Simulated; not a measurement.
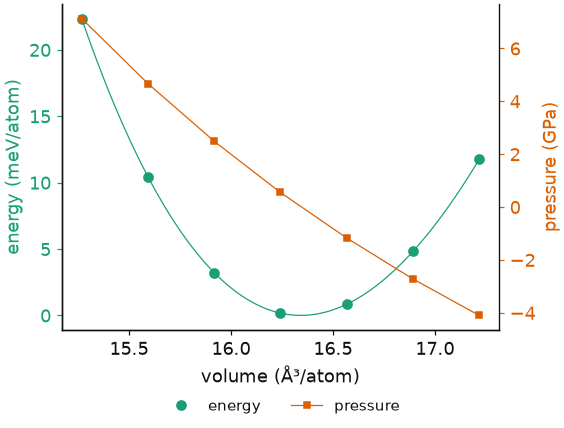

The figure shows the energy and pressure against volume for Al₂Cu, space group P4/mmm (No. 123).

Cell as given: a = 4.105 Å, b = 4.105 Å, c = 2.891 Å, α = 90.00°, β = 90.00°, γ = 90.00°; 3 atoms.

Calculation: plane-wave DFT, no spin polarisation; energies at scaled volumes of the given cell, shape and fractions fixed, counted from the fit's minimum, third-order Birch-Murnaghan fit. Level: PBE.

- k mesh: 7×7×9
- occupations: Fermi–Dirac
- smearing width: 0.05 eV
- potentials: built-in PAW
- wave cutoff: 420 eV
- density cutoff: 1680 eV

> Give the fitted equation-of-state parameters.

A third-order Birch–Murnaghan fit gives V0 = 16.34 Å³/atom, B0 = 88.9 GPa and B′ = 4.8.

> What does the pressure do across the range?

It falls from 7.13 GPa at volume 15.27 Å³/atom to −4.10 GPa at 17.22 Å³/atom, and changes sign near 16.35 Å³/atom.

Note: the atomic fractions, and in a volume scan the shape, are frozen while scaling, which makes layered, chain and framework solids too stiff.

The computed values:

| volume (Å³/atom) | energy (meV/atom) | pressure (GPa) |
| --- | --- | --- |
| 15.27 | 22.35 | 7.13 |
| 15.59 | 10.44 | 4.67 |
| 15.92 | 3.22 | 2.49 |
| 16.24 | 0.17 | 0.55 |
| 16.57 | 0.84 | −1.17 |
| 16.89 | 4.81 | −2.72 |
| 17.22 | 11.75 | −4.10 |

The PBE equation of state behind this (3 atoms in its input) took 18 s on 2 threads of Intel Xeon at 2.5 GHz (Skylake/Cascade Lake). The host was shared, and the program was a development build.
